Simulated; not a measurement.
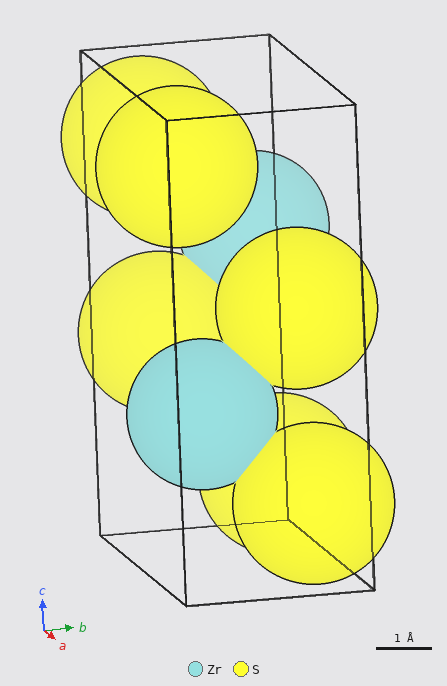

Structure drawing (space-filling), viewed slightly off an axis. The edges of the conventional unit cell are marked.

ZrS₃, space group P2_1/m (No. 11), a = 5.152 Å, b = 3.638 Å, c = 9.009 Å, α = 90.00°, β = 97.40°, γ = 90.00°. The model was built from a structure listed in the Materials Project. Earlier steps of the study, as a rule a relaxation of our own, may have changed the cell and positions, so they can lie some per cent off the listed ones. A calculation with the program used it as input.

This one geometry was computed with an electronic-structure code (DFT, plane waves, PAW) at five levels of theory: PBE0, PBE with spin-orbit coupling, PBE, r2SCAN and HSE06.

### Which level gives the highest pressure at this volume, and what does that say about its equilibrium volume?

Highest: PBE with spin-orbit coupling (1.6 GPa) and PBE (1.6 GPa), which points to the largest equilibrium volume. Lowest, with the smallest volume: PBE0 (-0.3 GPa) and HSE06 (-0.3 GPa). Levels within 0.5 GPa of each other can't be told apart.

### How does the band gap change with the level of theory?

PBE with spin-orbit coupling: a gap of 1.11 eV, indirect; PBE: a gap of 1.11 eV, indirect; r2SCAN: a gap of 1.46 eV, indirect; HSE06: a gap of 1.99 eV, indirect; PBE0: a gap of 2.71 eV, indirect.

### Collect the results in a table.

| level | cutoff (eV) | k-mesh of the run's cell | gap (eV) | pressure (GPa) |
| --- | --- | --- | --- | --- |
| PBE0 | 420 | 4×4×2 | 2.71 | -0.3 |
| PBE with spin-orbit coupling | 420 | 6×8×4 | 1.11 | 1.6 |
| PBE | 420 | 6×8×4 | 1.11 | 1.6 |
| r2SCAN | 500 | 6×8×4 | 1.46 | 0.9 |
| HSE06 | 420 | 4×4×2 | 1.99 | -0.3 |

Gaps are taken on the k-mesh or band path of each run.

Cost: 5 timed runs behind this (inputs of 8 atoms) needed 13 s to 1.9 min of wall time each (median 79 s), on 4 threads of Arm Neoverse V1. For example: PBE band structure, 13 s; r2SCAN single point, 20 s; HSE06 single point, 1.9 min; PBE0 single point, 1.9 min. Launch command: `dft run input.yaml --threads 4 --pin off --max-ram 5529MiB --backend cpu --events-out ev --progress --plain --runs-dir out`. Each time covers all that its run computed. The hosts were shared with other jobs. The program was a development build.
